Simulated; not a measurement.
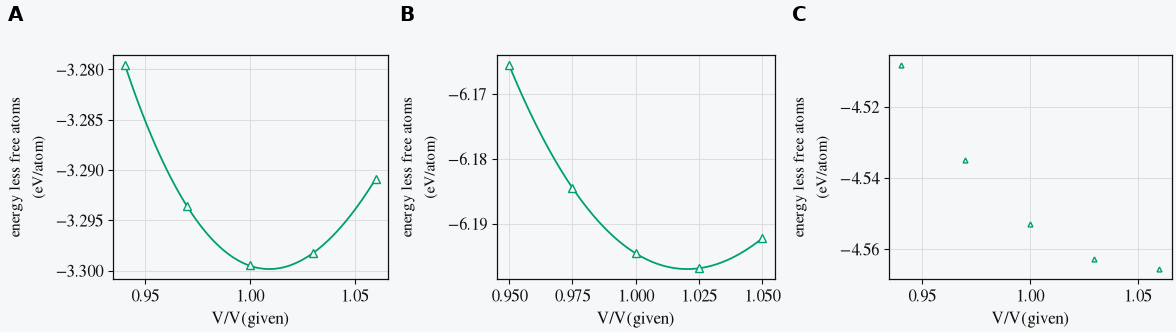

Each panel shows the energy less free atoms against V/V(given) for one of these solids: LaZn, Pm-3m (No. 221), 26.5 Å³/atom; Y, Fm-3m (No. 225), 30.7 Å³/atom; YAs, Fm-3m (No. 225), 24.2 Å³/atom.

How it was computed, with an electronic-structure code: periodic Kohn-Sham DFT of a crystal at fixed atoms, scaled to the stated factor times the given cell; pressure positive in compression, energy less spherical unpolarised free atoms. Level: PBE.

**Match the panels to the solids.**

A is LaZn (energy less free atoms from −3.2995 eV/atom to −3.2796 eV/atom, V0 26.75 Å³/atom, B0 46.2 GPa); B is YAs (energy less free atoms from −6.1969 eV/atom to −6.1656 eV/atom, V0 24.71 Å³/atom, B0 76.2 GPa); C is Y (energy less free atoms from −4.5656 eV/atom to −4.5084 eV/atom).

For LaZn, limits of the calculation: no spin-orbit coupling on heavy atoms.

Time and hardware: 15 timed runs behind this needed 3.4 to 32 s of wall time each (median 8.4 s), on one thread (processor not recorded). The program was a development build.
